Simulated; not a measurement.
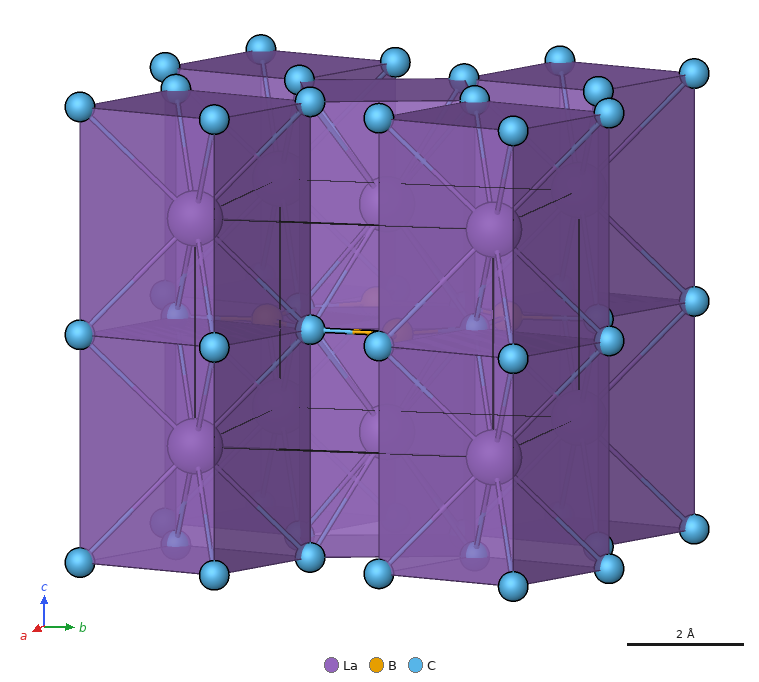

Polyhedral drawing of the structure, looking slightly off an axis. The lines enclose the conventional unit cell; boundary atoms appear with their images. Some neighbours outside the box are added.

LaB₂C₂, space group P4/mbm (No. 127), a = 5.399 Å, b = 5.399 Å, c = 3.992 Å, α = 90.00°, β = 90.00°, γ = 90.00°. The cell started as a structure as deposited in the Crystallography Open Database. Earlier steps of the study may have refined or changed the cell and positions. A calculation with the program used it as input.

This one geometry was computed with an electronic-structure code (DFT, plane waves, PAW) at four levels of theory: r2SCAN, PBEsol, PBE with spin-orbit coupling and LDA.

Which level gives the highest pressure at this volume, and what does that say about its equilibrium volume?

Answer. Highest: PBE with spin-orbit coupling (0.0 GPa), which points to the largest equilibrium volume. Lowest, with the smallest volume: LDA (-7.4 GPa). Levels within 0.5 GPa of each other can't be told apart.

How does the band gap change with the level of theory?

Answer. All levels give a metal.

Collect the results in a table.

Answer.
| level | cutoff (eV) | k-mesh of the run's cell | gap (eV) | pressure (GPa) |
| --- | --- | --- | --- | --- |
| r2SCAN | 500 | 6×6×6 | metal | -0.5 |
| PBEsol | 420 | 6×6×6 | metal | -3.7 |
| PBE with spin-orbit coupling | 420 | 6×6×6 | metal | 0.0 |
| LDA | 420 | 6×6×6 | metal | -7.4 |

Gaps are taken on the k-mesh, the band path or extra points of each run.

Wall times with 10 atoms in the input: LDA single point, 7.6 s; PBEsol single point, 7.7 s; r2SCAN single point, 17 s; PBE single point with spin-orbit coupling, 63 s. They ran on 4 threads of Arm Neoverse N1. Launch command: `dft run input.yaml --threads 4 --pin off --max-ram 8192MiB --backend cpu --events-out ev --progress --plain --runs-dir out`. This isn't a like-for-like benchmark. The hosts were shared, and the program was a development build.
